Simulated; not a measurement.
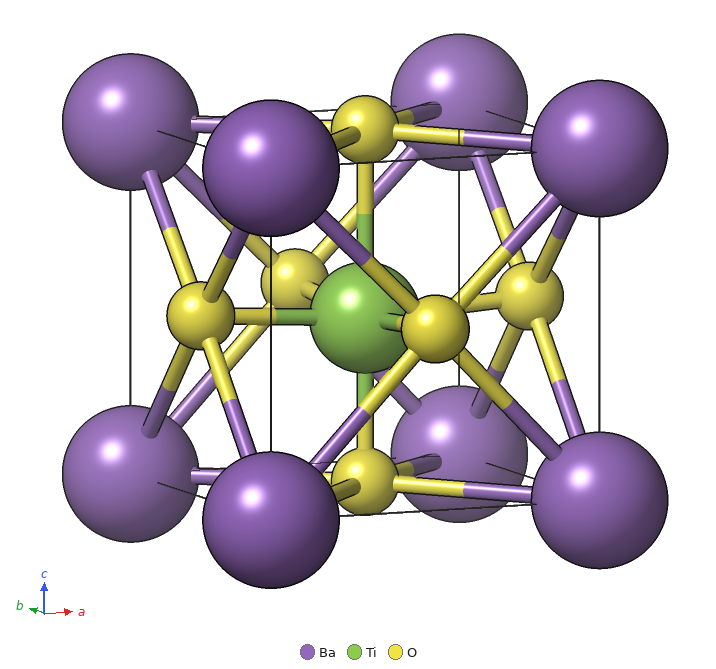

This ball-and-stick model is shown slightly off an axis. The frame is the conventional unit cell; atoms at its boundary are shown with their periodic copies.

This is BaTiO3. The symmetry is that of P4mm (No. 99), on a primitive tetragonal lattice. The cell has 5 atoms, namely 1 Ba, 1 Ti, 3 O. Ba bonds to twelve O in a cuboctahedral arrangement. Ti bonds to six O in a distorted octahedral arrangement. O bonds to four Ba and two Ti in a distorted octahedral arrangement. The bonds build a three-dimensional framework.

Origin of the cell: a structure as deposited in the Crystallography Open Database. The cell was then strained or its atoms displaced on purpose. An electronic-structure calculation with the program was run on it.

At this level of theory the cell isn't at rest (stretched, at -7 GPa), so its distances can differ from those at equilibrium, the more so the softer the solid.

The run behind this (5 atoms in its input) took 3.2 s of wall time on 2 threads of Intel Xeon 6975P-C (Granite Rapids), with a peak memory of 0.46 GiB. The host was shared with other jobs. The program was a development build.
